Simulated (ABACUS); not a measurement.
Electronic-structure run, with input and output: AlN

AlN (P6₃mc, 4 atoms in the cell), computed with Kohn-Sham DFT of a periodic cell, PBE, PseudoDojo NC SR 0.5 PBE standard, no spin polarisation (ABACUS 3.10.1).

The structure derives from an entry of the Crystallography Open Database. It belongs to a series of runs on one base structure; here: bands on the converged density.

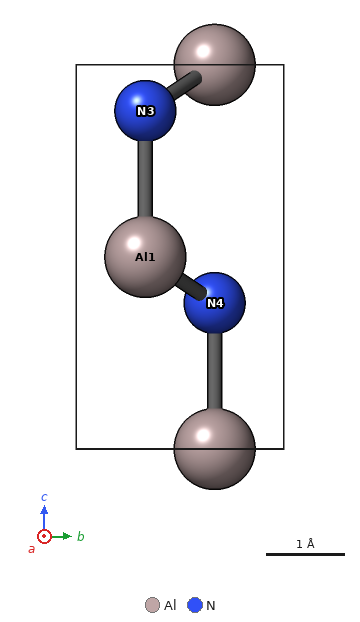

Figure 1. The structure (ball-and-stick view of the cell of the calculation, along the a axis; atoms are numbered from 1 in the order of the input).

Key numbers:

- outcome: converged
- space group (tolerance 0.01 Å): P6₃mc (186)
- electrons treated: 16
- Fermi energy of the self-consistent step: 8.891 eV
- gap on the band path: 4.23 eV
- hardware: 4 threads of AMD EPYC (Zen 5), 16 GiB of memory available, shared host
- wall time: 1.4 s (CPU time 5.1 s)
- peak memory: 0.52 GiB

Notes:

Points of doubt noted for this run: home made orbitals.

Input file:
```
INPUT_PARAMETERS
suffix              AlN
calculation         nscf
basis_type          lcao
pseudo_dir          ./
orbital_dir         ./
symmetry            -1
dft_functional      pbe
ecutwfc             100.0
pseudo_rcut         10
nspin               1
nbands              18
ks_solver           genelpa
smearing_method     fd
smearing_sigma      0.00367493
scf_thr             1e-07
scf_nmax            100
mixing_type         broyden
mixing_beta         0.7
init_chg            file
out_band            1
```

File STRU:
```
ATOMIC_SPECIES
Al 26.9815 Al.upf
N 14.0070 N.upf

NUMERICAL_ORBITAL
Al_confined-atom_8au_3s3p2d1f.orb
N_confined-atom_6au_3s3p2d1f.orb

LATTICE_CONSTANT
1.8897261246

LATTICE_VECTORS
3.1130000000 0.0000000000 0.0000000000
-1.5565000000 2.6959370820 0.0000000000
0.0000000000 0.0000000000 4.9810000000

ATOMIC_POSITIONS
Direct

Al
0.0
2
0.6666666667 0.3333333333 0.5000000000 1 1 1
0.3333333333 0.6666666667 0.0000000000 1 1 1

N
0.0
2
0.6666666667 0.3333333333 0.8800000000 1 1 1
0.3333333333 0.6666666667 0.3800000000 1 1 1
```

File KPT:
```
K_POINTS
12
Line
0.00000000 0.00000000 0.00000000 10 // G
0.50000000 0.00000000 0.00000000 10 // M
0.33333333 0.33333333 0.00000000 10 // K
0.00000000 0.00000000 0.00000000 10 // G
0.00000000 0.00000000 0.50000000 10 // A
0.50000000 0.00000000 0.50000000 10 // L
0.33333333 0.33333333 0.50000000 10 // H
0.00000000 0.00000000 0.50000000 1 // A
0.50000000 0.00000000 0.50000000 10 // L
0.50000000 0.00000000 0.00000000 1 // M
0.33333333 0.33333333 0.00000000 10 // K
0.33333333 0.33333333 0.50000000 1 // H
```

Launched with:
```bash
OMP_NUM_THREADS=1 mpirun -np 4 abacus > log
```

Output:
```
ABACUS v3.10.1

               Atomic-orbital Based Ab-initio Computation at UStc

 ------------------------------------------------------------------------------------

 READING GENERAL INFORMATION
                           global_out_dir = OUT.AlN/
                           global_in_card = INPUT
                               pseudo_dir = ./
                              orbital_dir = ./
                                    DSIZE = 4
                                    GSIZE = 1

 READING UNITCELL INFORMATION
                                    ntype = 2
                  lattice constant (Bohr) = 1.88973
              lattice constant (Angstrom) = 1

 READING ATOM TYPE 1
                               atom label = Al
                      L=0, number of zeta = 3
                      L=1, number of zeta = 3
                      L=2, number of zeta = 2
                      L=3, number of zeta = 1
             number of atom for this type = 2

 READING ATOM TYPE 2
                               atom label = N
                      L=0, number of zeta = 3
                      L=1, number of zeta = 3
                      L=2, number of zeta = 2
                      L=3, number of zeta = 1
             number of atom for this type = 2

                        TOTAL ATOM NUMBER = 4
DIRECT COORDINATES
    atom                   x                   y                   z     mag                  vx                  vy                  vz
taud_Al1            0.6666666667        0.3333333333        0.5000000000  0.0000        0.0000000000        0.0000000000        0.0000000000
taud_Al2            0.3333333333        0.6666666667        0.0000000000  0.0000        0.0000000000        0.0000000000        0.0000000000
taud_N1            0.6666666667        0.3333333333        0.8800000000  0.0000        0.0000000000        0.0000000000        0.0000000000
taud_N2            0.3333333333        0.6666666667        0.3800000000  0.0000        0.0000000000        0.0000000000        0.0000000000

                          Volume (Bohr^3) = 282.099
                             Volume (A^3) = 41.8028

 Lattice vectors: (Cartesian coordinate: in unit of a_0)
               +3.113                  +0                  +0
              -1.5565            +2.69594                  +0
                   +0                  +0              +4.981
 Reciprocal vectors: (Cartesian coordinate: in unit of 2 pi/a_0)
            +0.321234           +0.185464                  -0
                   -0           +0.370929                  -0
                   +0                  -0           +0.200763
 The esolver type has been set to : ksdft_lcao

                PAO radial cut off (Bohr) = 10

 Read in pseudopotential file is Al.upf
                     pseudopotential type = NC
          exchange-correlation functional = PBE
                 nonlocal core correction = 1
                        valence electrons = 3
                                     lmax = 2
                           number of zeta = 2
                     number of projectors = 6
                           L of projector = 0
                           L of projector = 0
                           L of projector = 1
                           L of projector = 1
                           L of projector = 2
                           L of projector = 2
                PAO radial cut off (Bohr) = 10

 Read in pseudopotential file is N.upf
                     pseudopotential type = NC
          exchange-correlation functional = PBE
                 nonlocal core correction = 1
                        valence electrons = 5
                                     lmax = 1
                           number of zeta = 2
                     number of projectors = 4
                           L of projector = 0
                           L of projector = 0
                           L of projector = 1
                           L of projector = 1
     initial pseudo atomic orbital number = 16

 SETUP THE ELECTRONS NUMBER
            electron number of element Al = 3
      total electron number of element Al = 6
             electron number of element N = 5
       total electron number of element N = 10
            AUTOSET number of electrons:  = 16
                           occupied bands = 8
                                   NLOCAL = 116
                                   NBANDS = 18
                                   NBANDS = 18
                                   NLOCAL = 116

 SETUP THE PLANE WAVE BASIS
 energy cutoff for charge/potential (unit:Ry) = 400
            fft grid for charge/potential = [ 40, 40, 60 ]
                        fft grid division = [ 5, 5, 3 ]
        big fft grid for charge/potential = [ 8, 8, 20 ]
                                     nbxx = 320
                                     nrxx = 24000

 SETUP PLANE WAVES FOR CHARGE/POTENTIAL
                    number of plane waves = 38177
                         number of sticks = 955

 PARALLEL PW FOR CHARGE/POTENTIAL
     PROC   COLUMNS(POT)             PW
        1            239           9547
        2            239           9545
        3            239           9545
        4            238           9540
 --------------- sum -------------------
        4            955          38177
                            number of |g| = 1653
                                  max |g| = 36.1812
                                  min |g| = 0.137588

----------- Double Check Mixing Parameters Begin ------------
mixing_type: broyden
mixing_beta: 0.7
mixing_gg0: 1
mixing_gg0_min: 0.1
mixing_ndim: 8
----------- Double Check Mixing Parameters End ------------

 SETUP K-POINTS
                                    nspin = 1
                                   nkstot = 93
K-POINTS DIRECT COORDINATES
 KPOINTS    DIRECT_X    DIRECT_Y    DIRECT_Z  WEIGHT
       1  0.00000000  0.00000000  0.00000000  1.0000
       2  0.05000000  0.00000000  0.00000000  1.0000
       3  0.10000000  0.00000000  0.00000000  1.0000
       4  0.15000000  0.00000000  0.00000000  1.0000
       5  0.20000000  0.00000000  0.00000000  1.0000
       6  0.25000000  0.00000000  0.00000000  1.0000
       7  0.30000000  0.00000000  0.00000000  1.0000
       8  0.35000000  0.00000000  0.00000000  1.0000
       9  0.40000000  0.00000000  0.00000000  1.0000
      10  0.45000000  0.00000000  0.00000000  1.0000
      11  0.50000000  0.00000000  0.00000000  1.0000
      12  0.48333333  0.03333333  0.00000000  1.0000
      13  0.46666667  0.06666667  0.00000000  1.0000
      14  0.45000000  0.10000000  0.00000000  1.0000
      15  0.43333333  0.13333333  0.00000000  1.0000
      16  0.41666666  0.16666666  0.00000000  1.0000
      17  0.40000000  0.20000000  0.00000000  1.0000
      18  0.38333333  0.23333333  0.00000000  1.0000
      19  0.36666666  0.26666666  0.00000000  1.0000
      20  0.35000000  0.30000000  0.00000000  1.0000
      21  0.33333333  0.33333333  0.00000000  1.0000
      22  0.30000000  0.30000000  0.00000000  1.0000
      23  0.26666666  0.26666666  0.00000000  1.0000
      24  0.23333333  0.23333333  0.00000000  1.0000
      25  0.20000000  0.20000000  0.00000000  1.0000
      26  0.16666666  0.16666666  0.00000000  1.0000
      27  0.13333333  0.13333333  0.00000000  1.0000
      28  0.10000000  0.10000000  0.00000000  1.0000
      29  0.06666667  0.06666667  0.00000000  1.0000
      30  0.03333333  0.03333333  0.00000000  1.0000
[... 63 further k points ...]

           k-point number in this process = 93
       minimum distributed K point number = 93

[... K-POINTS CARTESIAN COORDINATES: 93 rows ...]

[... K-POINTS DIRECT COORDINATES: 93 rows ...]

 SETUP PLANE WAVES FOR WAVE FUNCTIONS
     energy cutoff for wavefunc (unit:Ry) = 100
              fft grid for wave functions = [ 40, 40, 60 ]
                    number of plane waves = 5967
                         number of sticks = 283

 PARALLEL PW FOR WAVE FUNCTIONS
     PROC   COLUMNS(POT)             PW
        1             71           1493
        2             71           1493
        3             70           1490
        4             71           1491
 --------------- sum -------------------
        4            283           5967

 SET NONLOCAL PSEUDOPOTENTIAL PROJECTORS
 SET NONLOCAL PSEUDOPOTENTIAL PROJECTORS
 max number of nonlocal projetors among all species is 6

 -------------------------------------------
 NONSELF-CONSISTENT
 -------------------------------------------

 SETUP SEARCHING RADIUS FOR PROGRAM TO SEARCH ADJACENT ATOMS
                  longest orb rcut (Bohr) = 8
   longest nonlocal projector rcut (Bohr) = 1.78
                     search radius (Bohr) = 19.6
              searching radius is (Bohr)) = 19.6
         searching radius unit is (Bohr)) = 1.89
                         PeriodicBoundary = 1
                        Radius(unit:lat0) = 10.4
                                   glayer = [ 5, 5, 4 ]
                             glayer_minus = [ 4, 4, 3 ]

Find the coordinate range of the input atom(unit:lat0).
                                  min_tau = [ -18.7, -9.89, -14.9 ]
                                  max_tau = [ 20.2, 12.6, 19.3 ]
                                BoxNumber = [ 9, 9, 7 ]

 SETUP EXTENDED REAL SPACE GRID FOR GRID INTEGRATION
                          real space grid = [ 40, 40, 60 ]
                 big cell numbers in grid = [ 8, 8, 20 ]
             meshcell numbers in big cell = [ 5, 5, 3 ]
                        extended fft grid = [ 13, 13, 17 ]
                dimension of extened grid = [ 35, 35, 55 ]
                            UnitCellTotal = 75
              Atom number in sub-FFT-grid = 4
    Local orbitals number in sub-FFT-grid = 116
                                ParaV.nnr = 180802
                                 init_chg = file
 try to read charge from file
 Read in the charge density: OUT.AlN//AlN-CHARGE-DENSITY.restart

 LCAO ALGORITHM --------------- ION=   1  ELEC=   1--------------------------------
[... levels at 93 k points of this process ...]

 Density error is 0.00000000000
----------------------------------------------------------
     Energy           Rydberg                 eV
----------------------------------------------------------
 E_KohnSham     -51.1158705422       -695.4670976039
 E_KS(sigma->0) -51.1158705422       -695.4670976039
 E_Harris       -51.1158705422       -695.4670976039
 E_band         2.2691325616         30.8731323548
 E_one_elec     -2.0027960409        -27.2494380875
 E_Hartree      11.3678314644        154.6672818197
 E_xc           -16.9944576813       -231.2214588860
 E_Ewald        -43.4864482844       -591.6634824502
 E_entropy(-TS) 0.0000000000         0.0000000000
 E_descf        0.0000000000         0.0000000000
 E_exx          0.0000000000         0.0000000000
 E_Fermi        0.6560673717         8.9262545269
----------------------------------------------------------

 charge density convergence is achieved
 final etot is -695.46709760 eV
 EFERMI = 8.9262545269 eV

 STATE ENERGY(eV) AND OCCUPATIONS    NSPIN == 1
 1/93 kpoint (Cartesian) = 0.0000 0.0000 0.0000 (1194 pws)
       1       -8.03233      0.0215054
       2       -5.88426      0.0215054
       3        1.13321      0.0215054
       4        6.27541      0.0215054
       5        6.27541      0.0215054
       6        6.92532      0.0215054
       7        6.92532      0.0215054
       8        7.10837      0.0215054
       9        11.3392    2.36738e-23
      10        13.7933    1.14375e-44
      11        17.7140    1.00628e-78
      12        18.2957    8.92124e-84
      13        18.2957    8.92124e-84
      14        20.2851        0.00000
      15        20.2851        0.00000
      16        20.2885        0.00000
      17        21.6405        0.00000
      18        21.6405        0.00000

 2/93 kpoint (Cartesian) = 0.016062 0.0092732 0.0000 (1188 pws)
       1       -8.00088      0.0215054
       2       -5.86602      0.0215054
       3        1.17113      0.0215054
       4        6.12183      0.0215054
       5        6.23112      0.0215054
       6        6.76406      0.0215054
       7        6.92181      0.0215054
       8        7.09630      0.0215054
       9        11.5014    9.22884e-25
      10        13.9333    6.94398e-46
      11        17.5819    1.41556e-77
      12        18.0475    1.27781e-81
      13        18.3887    1.38822e-84
      14        20.1617        0.00000
      15        20.3243        0.00000
      16        20.3363        0.00000
      17        21.1106        0.00000
      18        21.4748        0.00000

 3/93 kpoint (Cartesian) = 0.032123 0.018546 0.0000 (1180 pws)
       1       -7.90721      0.0215054
       2       -5.81298      0.0215054
       3        1.28427      0.0215054
       4        5.69569      0.0215054
       5        6.11164      0.0215054
       6        6.35849      0.0215054
       7        6.90464      0.0215054
       8        7.05301      0.0215054
       9        11.9133    2.43769e-28
      10        14.3004    4.49971e-49
      11        17.1921    3.44068e-74
      12        17.4966    7.79439e-77
      13        18.6599    6.13136e-87
      14        19.8640        0.00000
      15        20.2596        0.00000
      16        20.3240        0.00000
      17        20.7655        0.00000
      18        21.2616        0.00000

 4/93 kpoint (Cartesian) = 0.048185 0.027820 0.0000 (1186 pws)
       1       -7.75372      0.0215054
       2       -5.73032      0.0215054
       3        1.47059      0.0215054
       4        5.08485      0.0215054
       5        5.82913      0.0215054
       6        5.94456      0.0215054
       7        6.86480      0.0215054
       8        6.97325      0.0215054
       9        12.4360    7.03666e-33
      10        14.7364    7.34248e-53
      11        16.5551    1.17344e-68
      12        17.0089    1.34162e-72
      13        19.0761        0.00000
      14        19.5730        0.00000
      15        19.7220        0.00000
      16        20.0516        0.00000
      17        20.9902        0.00000
      18        21.4388        0.00000

 5/93 kpoint (Cartesian) = 0.064247 0.037093 0.0000 (1183 pws)
       1       -7.54529      0.0215054
       2       -5.62715      0.0215054
       3        1.72626      0.0215054
       4        4.38830      0.0215054
       5        5.25340      0.0215054
       6        5.75617      0.0215054
       7        6.80204      0.0215054
       8        6.84956      0.0215054
       9        12.9475    2.53987e-37
      10        14.9538    9.49599e-55
      11        15.8160    3.08193e-62
      12        16.8787    1.81170e-71
      13        19.1633        0.00000
      14        19.3683        0.00000
      15        19.3803        0.00000
      16        19.8826        0.00000
      17        21.3817        0.00000
      18        21.9252        0.00000

 6/93 kpoint (Cartesian) = 0.080308 0.046366 0.0000 (1177 pws)
       1       -7.29014      0.0215054
       2       -5.51696      0.0215054
       3        2.04505      0.0215054
       4        3.68462      0.0215054
       5        4.67842      0.0215054
       6        5.56741      0.0215054
       7        6.67272      0.0215054
       8        6.72392      0.0215054
       9        13.3253    1.32600e-40
      10        14.7439    6.32384e-53
      11        15.2162    4.99437e-57
      12        17.1604    6.48401e-74
      13        18.7684    6.99170e-88
      14        19.0732        0.00000
      15        19.2489        0.00000
      16        20.4263        0.00000
      17        21.8206        0.00000
      18        22.5776        0.00000

[... levels at 87 further k points ...]

 --------------------------------------------
 !FINAL_ETOT_IS -695.4670976039220 eV
 --------------------------------------------

 Output bands in file: OUT.AlN/BANDS_1.dat
```
